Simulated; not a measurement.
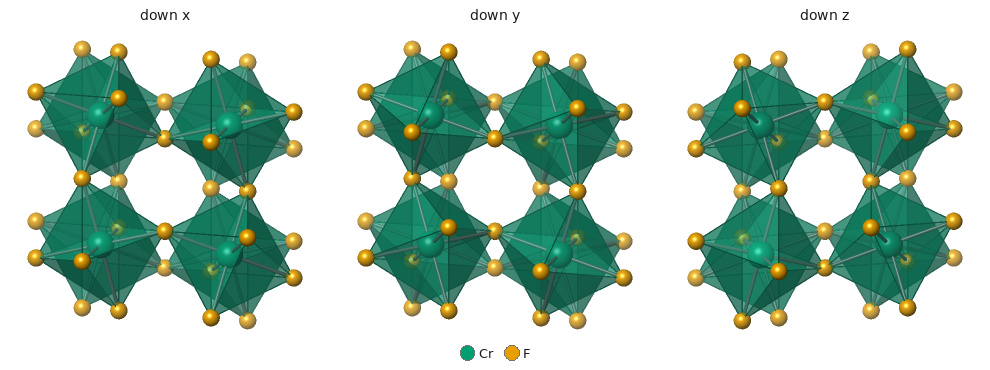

Blocks of 2 × 2 × 2 octahedra, seen down the three pseudocubic axes x, y and z (centre-to-centre directions).

CrF₃: the input geometry of an electronic-structure calculation (not necessarily at equilibrium).

### Which atoms centre the octahedra, which link them, and which fill the cavities?

Cr at the centres, F at the shared corners, nothing in the cavities: a perovskite-type framework of corner-sharing octahedra with the large cavities empty (ReO3 type).

### Give the tilt system in Glazer's notation, with the angles.

About x: out of phase, 15.1°; about y: out of phase, 15.1°; about z: out of phase, 15.1°. Glazer symbol a⁻a⁻a⁻ (angles are the components of the best-fitting rigid rotation, averaged over the octahedra).

### What are the Cr–F–Cr angles?

Cr–F–Cr angles along x: 138.0°; along y: 138.0°; along z: 138.0°.

### Which space group does the whole structure have?

R-3c (No. 167).

Time and hardware: the run behind this (8 atoms in its input) took 21 s of wall time on 2 threads (processor not recorded). The program was a development build.
